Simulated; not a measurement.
System: CdSe, space group P6_3mc (No. 186).

The given structure:
```
CELL_PARAMETERS angstrom
4.29850 0.00000 0.00000
-2.14925 3.72261 0.00000
0.00000 0.00000 7.01520
ATOMIC_POSITIONS crystal
Cd 0.66667 0.33333 0.00000
Cd 0.33333 0.66667 0.50000
Se 0.66667 0.33333 0.37500
Se 0.33333 0.66667 0.87500
```

How it was computed, with an electronic-structure code: homogeneous strain of a crystal along one Voigt pattern with engineering shear, fractional coordinates fixed, by plane-wave density functional theory with PAW datasets, free energies less that of the undisturbed cell, pressure positive in compression; scalar-relativistic. Level: r2SCAN, no spin polarisation.

wave cutoff 500 eV; k mesh 6×6×4; occupations Gaussian; smearing width 0.05 eV; k shift (0, 0, 0) (mesh steps); start as given; strain pattern (0, 0, 0, 0, 0, 1) (xx yy zz yz xz xy with engineering shear).

The points at strain −0.1125, −0.0375, 0.075 and 0.15 follow from computed ones by symmetry.

Predict the energy change, tensile stress summed over the strain pattern and pressure against strain. The strain takes the values −0.1500, −0.1125, −0.0750, −0.0375, 0.0000, 0.0187, 0.0375, 0.0562, 0.0750, 0.0937, 0.1125, 0.1312, 0.1500.

The energy rises on both sides of the starting structure, which is therefore the lowest of these points. The energy change is 74.07 meV/atom at strain −0.1500 and 74.07 meV/atom at 0.1500; the lowest computed point is at strain 0.0000 (0.00 meV/atom), and no other minimum shows. The tensile stress summed over the strain pattern rises from −5.5 GPa at strain −0.1500 to 5.5 GPa at 0.1500, and changes sign near 0.000. The pressure goes from 2.770 GPa at strain −0.1500 to 2.770 GPa at 0.1500, not monotonically, with a low of 1.547 GPa at 0.0000.

| strain | energy change (meV/atom) | tensile stress summed over the strain pattern (GPa) | pressure (GPa) |
| --- | --- | --- | --- |
| −0.1500 | 74.07 | −5.5 | 2.770 |
| −0.1125 | 41.34 | −4.1 | 2.231 |
| −0.0750 | 18.26 | −2.7 | 1.849 |
| −0.0375 | 4.55 | −1.4 | 1.622 |
| 0.0000 | 0.00 | 0.0 | 1.547 |
| 0.0187 | 1.13 | 0.7 | 1.566 |
| 0.0375 | 4.55 | 1.4 | 1.622 |
| 0.0562 | 10.24 | 2.0 | 1.716 |
| 0.0750 | 18.26 | 2.7 | 1.849 |
| 0.0937 | 28.59 | 3.4 | 2.020 |
| 0.1125 | 41.34 | 4.1 | 2.231 |
| 0.1312 | 56.43 | 4.8 | 2.480 |
| 0.1500 | 74.07 | 5.5 | 2.770 |

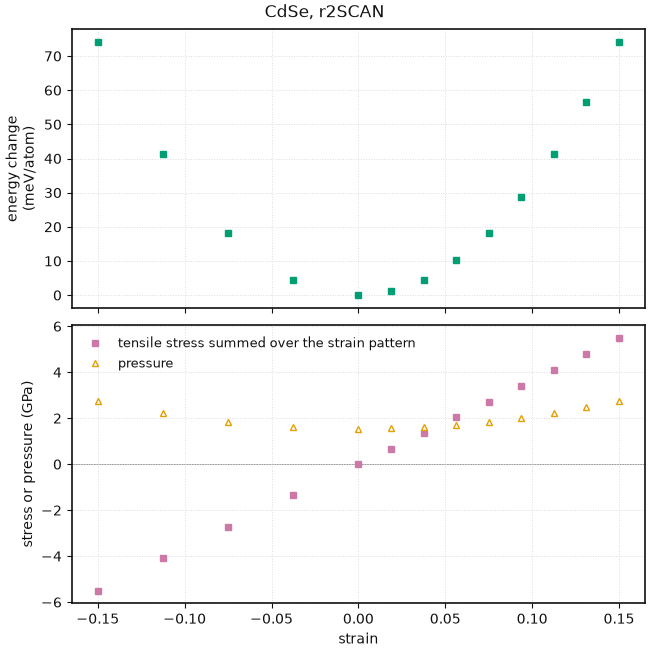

Note: reference crystal is not relaxed.

Timing: 9 of the runs behind this (r2SCAN single point; inputs of 4 atoms) took 23 to 64 s of wall time each (median 49 s), on one thread of Arm Neoverse V2. Launch command: `dft run input.yaml --threads 1 --pin off --max-ram 2560MiB --backend cpu --events-out ev --progress --plain --runs-dir out`. The hosts were shared with other jobs. The program was a development build.
